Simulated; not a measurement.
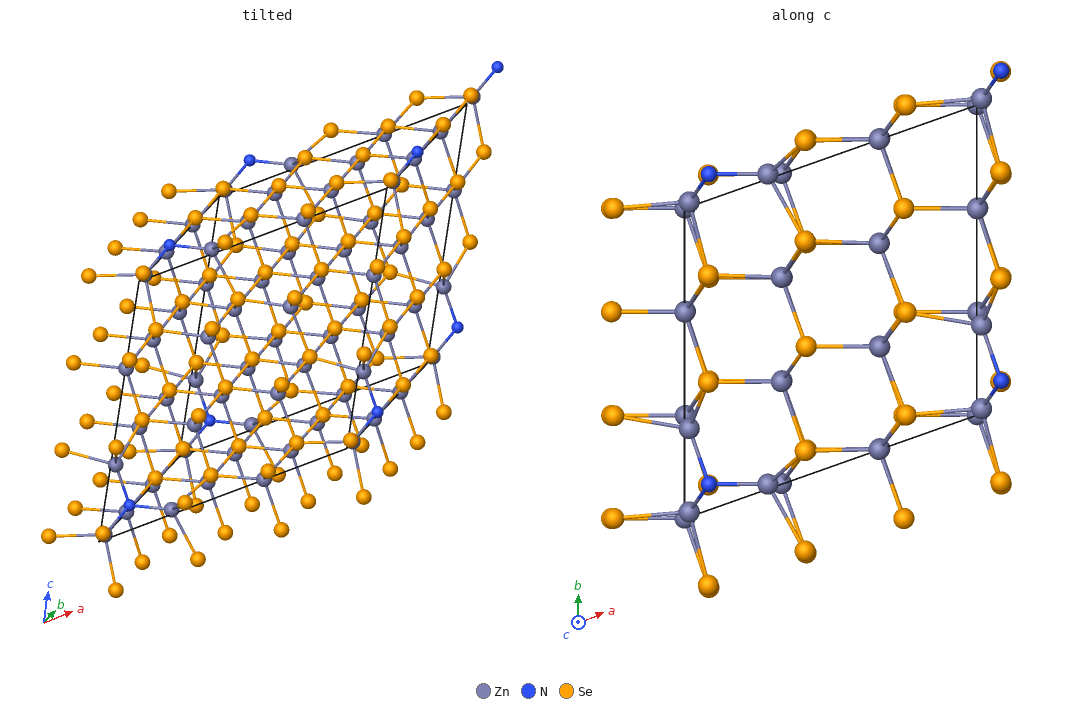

The figure gives a ball-and-stick picture of the atoms, viewed slightly off an axis and along the c axis. Thin lines show the simulation cell, with boundary atoms drawn in all their periodic places. Some atoms of the next cells are drawn as well.

Bond cut-offs: N–Zn up to 2.50 Å, Se–Zn up to 3.10 Å (cut-off distances).

The composition is Zn27Se26N.

What is the coordination of Se?

Answer. Each Se has four Zn in a distorted tetrahedral arrangement.

How many neighbours does N have, and of what kind?

Answer. Each N has four Zn in a tetrahedral arrangement.

Describe the bonded network.

Answer. The bonds build a three-dimensional framework.

The model was built from a structure as deposited in the Crystallography Open Database, repeated into a supercell with a point defect put in. The atoms were relaxed in a fixed cell with DFT, PBE, plane-wave PAW, scalar-relativistic, frozen cores.

The run behind this (54 atoms in its input) took 5.6 min on 4 threads of Intel Xeon 6975P-C (Granite Rapids), with a peak memory of 5.5 GiB. The host was shared, so the time is rough. The program was a development build.
